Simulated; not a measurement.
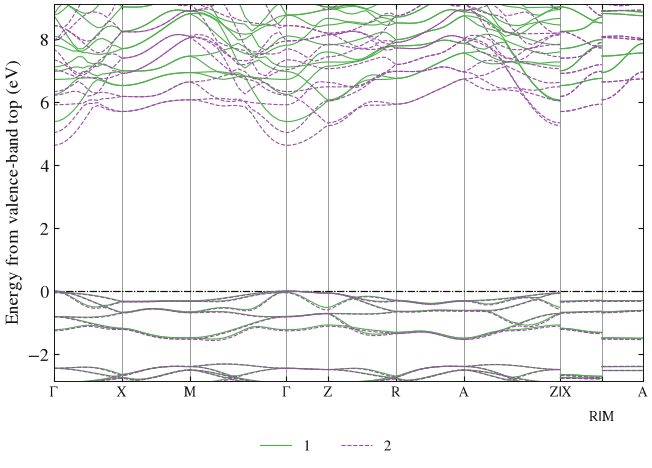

Band structures of BaBrF, space group P4/nmm (No. 129), 6 atoms in the cell (a = 4.508 Å, c = 7.441 Å (tetragonal axes)), by two methods on the same cell. Each is counted from its own valence-band top.

Which curve is which? The methods: LDA, r2SCAN.

Answer. 1 is r2SCAN; 2 is LDA. r2SCAN gives a gap of 5.38 eV along the path and LDA gives a gap of 4.62 eV along the path.

Settings. r2SCAN: built-in PAW, no spin polarisation, no spin-orbit coupling, 6×6×4 k mesh, 500 eV cutoff, Fermi-Dirac smearing of 0.05 eV. LDA: built-in PAW, no spin polarisation, no spin-orbit coupling, 6×6×4 k mesh, 420 eV cutoff, Fermi-Dirac smearing of 0.05 eV.

Spin-orbit coupling is left out, which matters for Br. The PAW data sets were made with another functional. LDA, GGA and most meta-GGA functionals understate gaps.

Wall times with 6 atoms in the input: r2SCAN band structure, 26 s on 2 threads of Arm Neoverse V2; LDA band structure, 35 s on one thread of Intel Xeon at 2.3 GHz. Each time covers all that its run computed. The hosts were shared, and the program was a development build.
